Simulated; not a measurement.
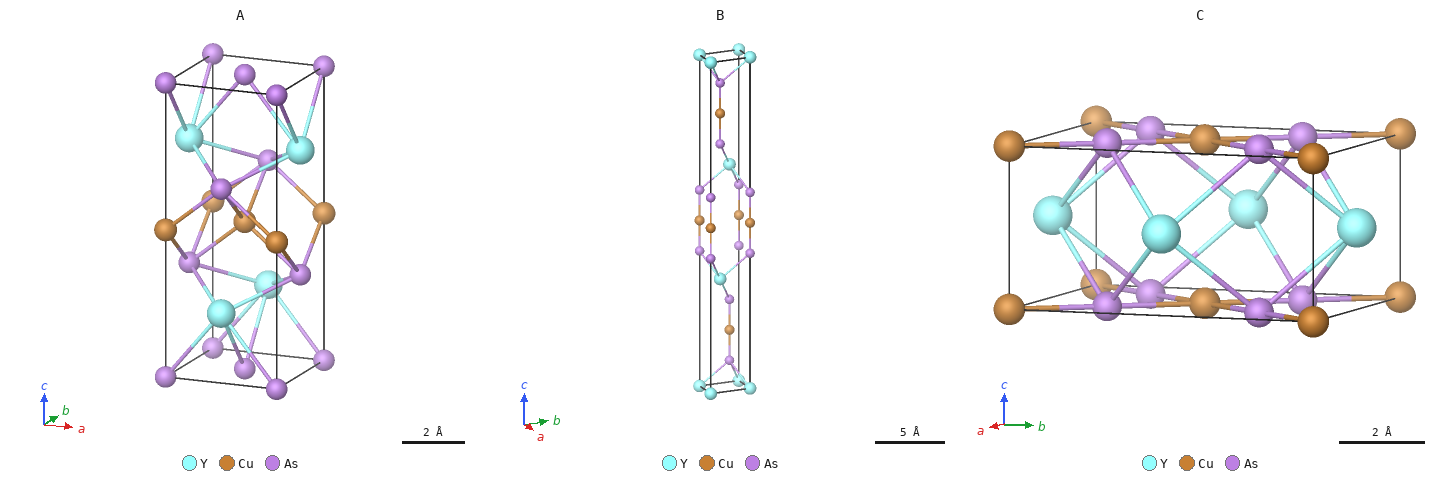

Three structures of YCuAs$_{2}$, each relaxed to rest (conventional cells in solid outline, small ones repeated, each panel with its own scale). Method: DFT PBE, scalar-relativistic, plane waves, PAW, without spin polarisation.

**Name the structure in each panel.**

A: 8 atoms a cell on a primitive tetragonal lattice, P4/nmm; B: 12 atoms a cell on a rhombohedral (trigonal R) lattice, R-3m; C: 8 atoms a cell on a base-centred orthorhombic lattice, Cmmm.

**Which of these is lowest in energy, and how far above it do the others lie?**

A, then C (+304 meV/atom) and B (+689 meV/atom), energies at zero smearing.

**Collect the results in a table.**

| panel | structure | E − E(lowest) (meV/atom) | volume (Å³/atom) | gap (eV) |
| --- | --- | --- | --- | --- |
| A | P4/nmm | 0 | 18.9 | metal |
| C | Cmmm | 304 | 21.3 | metal |
| B | R-3m | 689 | 26.8 | metal |

Some of these may be structure types tried for this composition rather than known phases, and the most stable form need not be among them. Gaps are taken on the k-mesh, the band path or extra points of each run.

Run times: 3 timed runs behind this (PBE cell relaxation; inputs of 4 to 8 atoms) needed 3.4 to 11 min of wall time each, on one thread of Arm Neoverse V1 or Intel Xeon Platinum 8259CL (Skylake/Cascade Lake). The hosts were shared with other jobs. The program was a development build.
